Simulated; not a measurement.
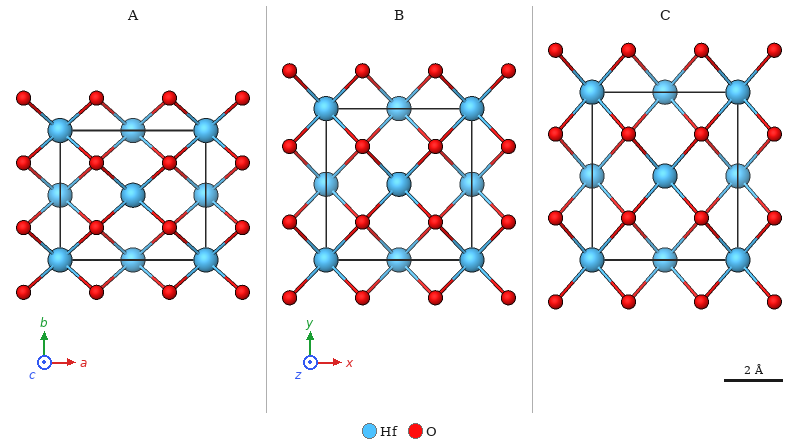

A scan of crystalline HfO2 (Fm-3m) along one coordinate. x, y and z are the Cartesian axes of the input. A ball-and-stick model of the conventional cell (4 times the calculation's cell), seen along the c axis. Lengths and directions refer to the drawn axes.

Level of theory: DFT PBE, scalar-relativistic, plane waves, PAW. Settings: plane-wave cutoff 420 eV; k-point mesh 8 × 8 × 8; occupations gaussian; smearing width 0.05 eV; no spin polarisation. Energies (free energies at the smearing named) are counted from the cell as listed in its source, which wasn't relaxed.

### Which coordinate changes from frame to frame?

The cell is strained along y alone, with the atoms kept at their fractional coordinates. In the frames the strain is −0.1125 (A), 0.0375 (B), 0.15 (C). Their energies are 261 meV/atom, 31 meV/atom, 369 meV/atom.

Run times: 10 of the runs behind this (PBE single point) took 1.4 to 2.3 s of wall time each (median 1.8 s), on one thread of Intel Xeon Platinum 8259CL (Skylake/Cascade Lake) or Intel Xeon Platinum 8488C (Sapphire Rapids). Shared hosts; development build.
